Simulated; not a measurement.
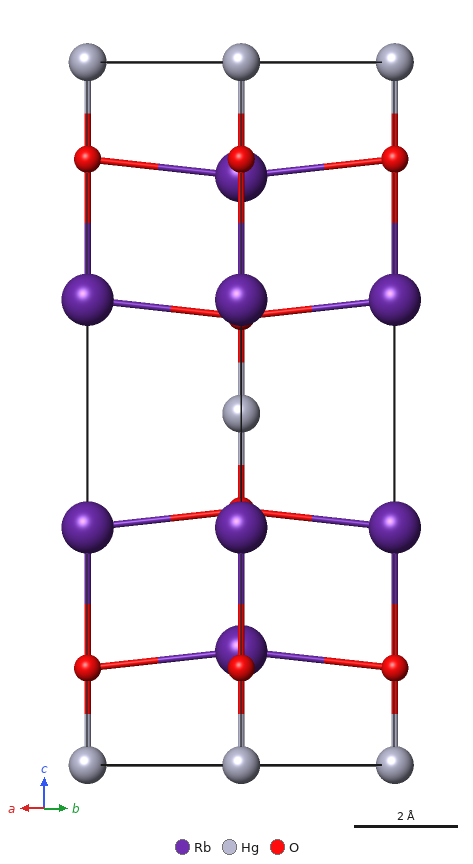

The structure above is drawn in ball-and-stick style and viewed along [110]. The lines enclose the conventional unit cell; boundary atoms appear with their images.

The cell is given by a = 4.254 Å, b = 4.254 Å, c = 13.764 Å, α = 90.00°, β = 90.00°, γ = 90.00°.

The composition is Rb$_{2}$HgO$_{2}$.

**Identify the Bravais lattice.**

Body-centred tetragonal.

**To which atoms is each Rb bonded?**

Each Rb has five O in a distorted square pyramidal arrangement at about 2.8 to 3.0 Å.

**Describe the environment of the Hg atoms.**

Two O in a linear arrangement at about 1.9 Å.

**What extended units do the bonds make?**

With all bonds counted the structure is a three-dimensional framework. Leaving out the bonds to Rb, what remains is separate HgO2 groups.

Starting structure: a structure as deposited in the Crystallography Open Database. The cell was then strained or its atoms displaced on purpose. It was the input of a calculation with the program.

At this level of theory the cell isn't at rest (force components up to 1.5 eV/Å), so its distances can differ from those at equilibrium, the more so the softer the solid.

Cost: the PBEsol single point behind this (5 atoms in its input) took 12 s on one thread (processor not recorded). The program was a development build.
